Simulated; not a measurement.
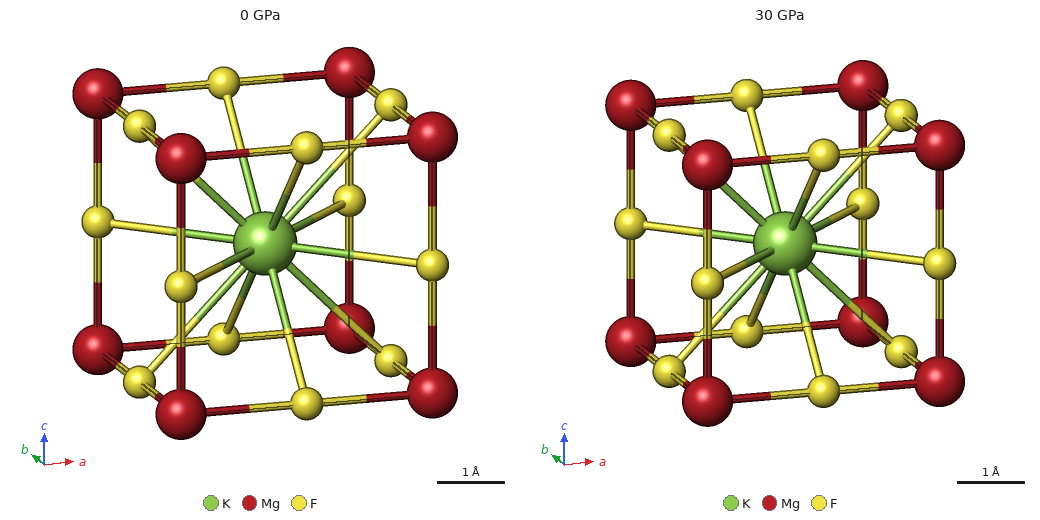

KMgF₃, cubic perovskite, space group Pm-3m (No. 221), relaxed (cell and atoms) under a series of hydrostatic pressures; the conventional cell is drawn at the lowest and the highest, to one scale (sticks follow a distance rule). The start was a structure as deposited in the Crystallography Open Database.

Alike in all runs: unnamed code; functional PBEsol; potentials built-in PAW; cutoff 420 eV; k mesh 7 × 7 × 7 on the run's cell of 5 atoms; occupations fermi-dirac, width 0.05 eV; no spin polarisation; no spin-orbit coupling.

| pressure (GPa) | volume (Å³/atom) | a (Å) |
| --- | --- | --- |
| 0.0 | 12.712 | 3.991 |
| 2.0 | ? | ? |
| 5.0 | 11.975 | 3.912 |
| 10.0 | 11.414 | 3.850 |
| 20.0 | 10.593 | 3.755 |
| 30.0 | 9.997 | 3.684 |

Q: What equation of state do the given rows imply, and what volume does it predict for the missing row?

A: The fit gives V0 = 12.72 Å³/atom, B0 = 72 GPa and B0′ = 4.5, which puts the volume at 2.0 GPa at 12.39 Å³/atom. The run gave volume 12.392 Å³/atom; a 3.957 Å.

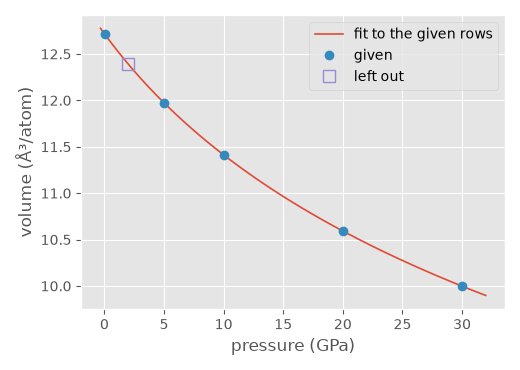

Volume against pressure, with the fit. The structure was kept in its own symmetry, so a change to another phase within this range wouldn't be seen. The gaps aren't listed, since this mesh can miss the band edges.

Caveat: the plane-wave basis is chosen anew once the cell has moved, so the energies of steps on either side of that aren't comparable.

Time and hardware: 6 timed runs behind this (PBEsol cell relaxation; inputs of 5 atoms) took 11 to 19 s of wall time each (median 16 s), on one thread of Intel Xeon at 2.3 GHz. Launch command: `dft run input.yaml --threads 1 --pin off --max-ram 3584MiB --backend cpu --events-out ev --progress --plain --runs-dir out`. The hosts were shared, so the times are rough. The program was a development build.
